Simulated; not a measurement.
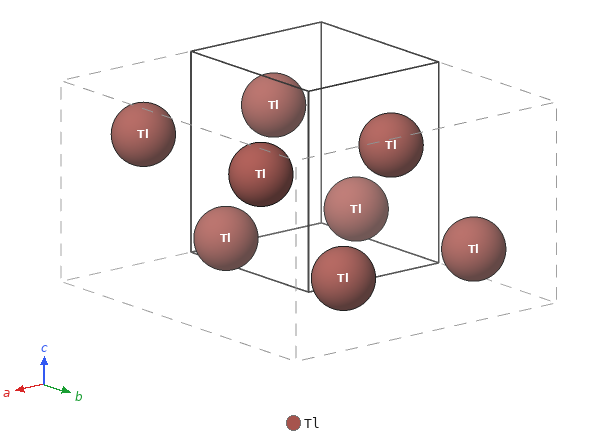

Shown here is a spheres-only view of the crystal, taken from a general direction. A block of 2×2×1 cells is shown, with one conventional unit cell in solid outline. Cell: a = 3.456 Å, b = 3.456 Å, c = 5.525 Å, α = 90.00°, β = 90.00°, γ = 120.00°.

Caption:

- The element is thallium.
- It is primitive hexagonal, space group P6_3/mmc (No. 194).
- It adopts the structure known as hexagonal close-packed (Mg type).
- The cell holds two atoms.
- Around each Tl lie twelve Tl in an anticuboctahedral arrangement at about 3.4 Å.

Origin of the cell: a measured structure from the Crystallography Open Database. Earlier steps of the study may have refined or changed the cell and positions. It was run through an electronic-structure code as a DFT input.

The PBE single point behind this (2 atoms in its input) took 3.5 s (wall time) on one thread (processor not recorded). The program was a development build.
